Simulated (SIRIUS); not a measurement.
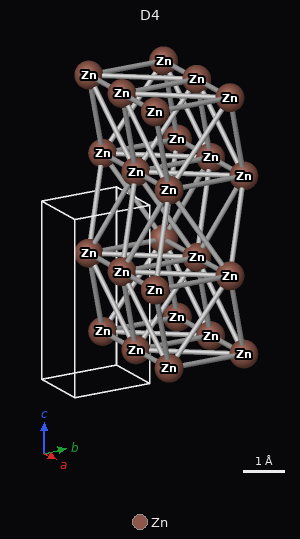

Crystalline Zn (set up in P6_3/mmc), relaxed (cell and atoms) with several dispersion corrections. The picture shows the result with D4. A ball-and-stick model of the cell of the calculation, repeated 3 × 2 × 2 with one cell outlined, seen slightly off an axis.

Computed with SIRIUS 7.12.0: PBE, dojo-sr-pbe-0.4.1-standard. Settings: plane-wave cutoff 1152 eV; k-point mesh 5 × 5 × 3; occupations fermi-dirac; smearing width 0.05 eV; optimiser BFGS; no spin polarisation.

```json
{"dispersion correction": "D4", "volume (Å³/atom)": "14.269", "a (Å)": "2.721", "c (Å)": "4.451"}
{"dispersion correction": "none", "volume (Å³/atom)": "?", "a (Å)": "?", "c (Å)": "?"}
{"dispersion correction": "D3(BJ)", "volume (Å³/atom)": "14.053", "a (Å)": "2.707", "c (Å)": "4.431"}
{"dispersion correction": "D3", "volume (Å³/atom)": "14.034", "a (Å)": "2.705", "c (Å)": "4.428"}
```

**Fill in the missing row.**

With none the volume is the largest of the series, above D4 (14.269). The calculation gives 14.885 Å³/atom (a = 2.762 Å, c = 4.506 Å). In order of volume: D3 < D3(BJ) < D4 < none; the spread is 6.1 %.

Whether another phase lies lower wasn't checked.

Limits of the set-up: the k-point mesh may be coarse for a cell with partly filled bands.

Wall time of the runs with 2 atoms in the input: PBE+D3 cell relaxation, 52 s; PBE+D3(BJ) cell relaxation, 57 s; PBE+D4 cell relaxation, 72 s; PBE cell relaxation, 79 s. They ran on 4 threads of Intel Xeon Platinum 8259CL (Skylake/Cascade Lake). The times give a sense of scale, and aren't a controlled comparison. The hosts were shared with other jobs.
